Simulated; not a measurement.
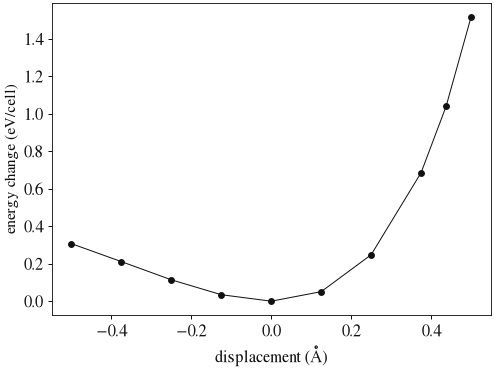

Plotted: energy change against displacement for ZnS, space group F-43m (No. 216).

Starting cell:
```
CELL_PARAMETERS angstrom
0.00000 2.72156 2.72156
2.72156 0.00000 2.72156
2.72156 2.72156 0.00000
ATOMIC_POSITIONS crystal
Zn 0.00000 0.00000 0.00000
S 0.75000 0.75000 0.75000
```

Method: all atoms of one element of a crystal moved along a line, all else fixed, by plane-wave density functional theory with PAW datasets, free energies less that of the undisturbed cell; scalar-relativistic. Level: PBE, no spin polarisation.

wave cutoff 420 eV; k mesh 8×8×8; occupations Gaussian; smearing width 0.05 eV; k shift (0, 0, 0) (mesh steps); start relaxed; moved element S; direction (0.5774, −0.5774, −0.5774) (Cartesian unit vector).

**Is the starting structure at a minimum along this coordinate?**

Yes: the energy rises on both sides of the starting structure, which is therefore a minimum along this path.

**What does the calculation give for the harmonic force constant k (E = k x²/2 near the start)?**

5.35 eV/Å².

Time and hardware: 10 of the runs behind this (PBE single point; inputs of 2 atoms) needed 0.44 to 3.9 s of wall time each (median 2.9 s), on 1 to 2 threads of AMD EPYC 9R45 (Zen 5) or Intel Xeon Platinum 8488C (Sapphire Rapids). The hosts were shared with other jobs. The program was a development build.
